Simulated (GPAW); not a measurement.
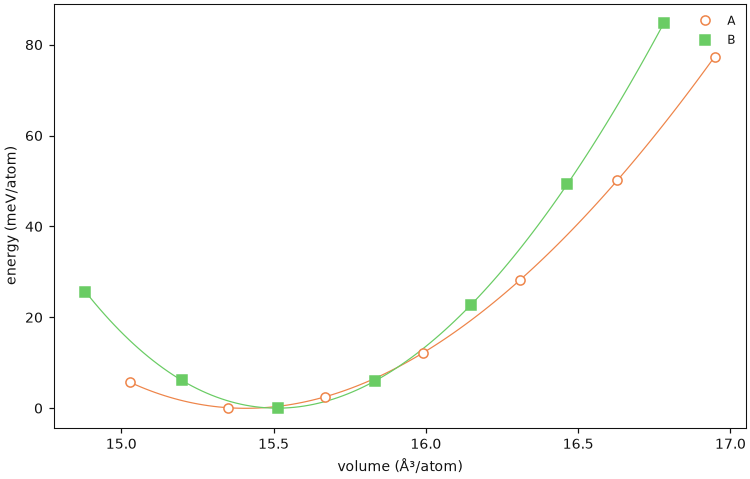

The figure compares two calculations of the energy against volume, each curve from its own zero. The first is for MoW, space group Cmmm (No. 65).

The cell holds 2 atoms.

Method: PAW DFT in plane waves, on a grid or in atomic orbitals, no spin polarisation; energies at scaled volumes of the given cell, shape and fractions fixed, counted from the fit's minimum, third-order Birch-Murnaghan fit (GPAW 26.7.0). Level: PBEsol.

- k mesh: 8×8×5
- occupations: Fermi–Dirac
- smearing width: 0.05 eV
- potentials: PAW data sets made by gpaw setup for the functional
- wave cutoff: 600 eV
- program settings: basis pw

In the second, W is replaced by Ti on all its sites, which gives TiMo in the same structure.

> Which of A and B is the second calculation, and what did the change do?

A. The equilibrium volume falls from 15.51 to 15.41 Å³/atom (−0.6 %) and the bulk modulus falls from 299 to 189 GPa (−37 %).

For both, limits of the calculation: the atomic fractions, and in a volume scan the shape, are frozen while scaling, which makes layered, chain and framework solids too stiff.

V0 and the bulk modulus come from third-order Birch–Murnaghan fits.

Of two timed runs behind this (PBEsol equation of state; inputs of 2 atoms), the shorter took 3 min of wall time and the longer 3.5 min, on one thread of Arm Neoverse V2. The hosts were shared, so the times are rough.
